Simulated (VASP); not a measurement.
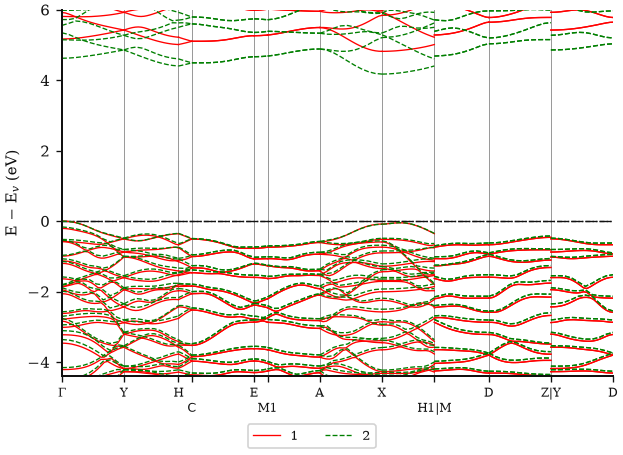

Band structures of monoclinic HfO₂, space group P2_1/c (No. 14), 12 atoms in the cell (a = 5.12 Å, b = 5.19 Å, c = 5.28 Å, α = 90.00°, β = 99.35°, γ = 90.00°), by two methods on the same cell. Each is counted from its own valence-band top.

Question: Which curve is which? The methods: revPBE, LAK.

Answer: 1 is LAK; 2 is revPBE. LAK gives a gap of 4.82 eV along the path and revPBE gives a gap of 4.17 eV along the path.

Settings. LAK: VASP PAW PBE potentials, release 64 (Hf_pv, O), no spin polarisation, no spin-orbit coupling, 4×4×4 k mesh, 520 eV cutoff, Fermi-Dirac smearing of 0.05 eV (VASP). revPBE: VASP PAW PBE potentials, release 64 (Hf_pv, O), no spin polarisation, no spin-orbit coupling, 5×5×5 k mesh, 520 eV cutoff, Fermi-Dirac smearing of 0.05 eV (VASP).

In reduced coordinates of the cell that was run, Y is (0, 0, 0.5), H is (−0.433, 0, 0.573), C is (−0.5, 0, 0.5), E is (−0.5, 0.5, 0.5), M1 is (−0.567, 0.5, 0.427), A is (−0.5, 0.5, 0), X is (−0.5, 0, 0), H1 is (−0.567, 0, 0.427), M is (−0.433, 0.5, 0.573), D is (0, 0.5, 0.5) and Z is (0, 0.5, 0). The PAW data sets were made with another functional. Spin-orbit coupling is left out, which matters for Hf. LDA, GGA and most meta-GGA functionals understate gaps.

Wall-clock times with 12 atoms in the input: revPBE band structure, 7.4 min on one MPI rank of Intel Xeon 6975P-C (Granite Rapids); LAK band structure, 46 min on one MPI rank of Intel Xeon Platinum 8488C (Sapphire Rapids). Launch command: `mpirun -np 1 vasp_std > vasp.out`. Each time covers all that its run computed. The hosts were shared, so the times are rough.
